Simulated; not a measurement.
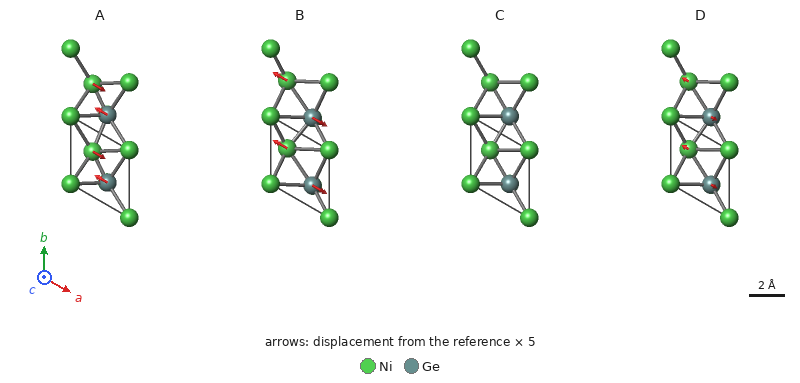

A scan of a crystal of Ni2Ge (P6_3/mmc): a normal mode at the zone centre (one arbitrary combination within a set of 2 degenerate modes) is frozen in with the cell fixed, the amplitude being the largest displacement of an atom. A ball-and-stick model of the cell of the calculation, repeated 1 × 2 × 2 with one cell outlined, seen along the c axis. Red arrows: displacements from the reference.

These are results of DFT PBEsol, scalar-relativistic, plane waves, PAW, not measurements. Set-up: plane-wave cutoff 420 eV; k-point mesh 12 × 12 × 10; occupations gaussian; smearing width 0.15 eV; no spin polarisation. Energies (free energies at the smearing named) are counted from the relaxed crystal.

Order these geometries by energy, lowest first.

Lowest first: C (the amplitude 0.00 Å, 0 meV/cell), D (the amplitude −0.10 Å, 377 meV/cell), A (the amplitude 0.175 Å, 1228 meV/cell), B (the amplitude −0.20 Å, 1648 meV/cell). Over the whole scan: the harmonic wavenumber of the mode is 299 cm⁻¹, a stable vibration. The lowest computed point lies at the amplitude 0.00 Å (0 meV/cell). At the ends of the scan the energy is 1648 meV/cell (−0.20 Å) and 1648 meV/cell (0.20 Å). The well is symmetric. At the highest point the shortest interatomic distance is 1.98 Å, against 2.29 Å in the reference.

Limits of the set-up: an element that often carries a moment was run without spin polarisation.

Wall times, where recorded: PBEsol single point (7 runs, 6 atoms), 27 to 71 s each on 1 to 2 threads; PBEsol phonon run, 7.4 min on 2 threads. They ran on Arm Neoverse V1 or Intel Xeon Platinum 8375C (Ice Lake). The times give a sense of scale, and aren't a controlled comparison. The hosts were shared with other jobs. The program was a development build.
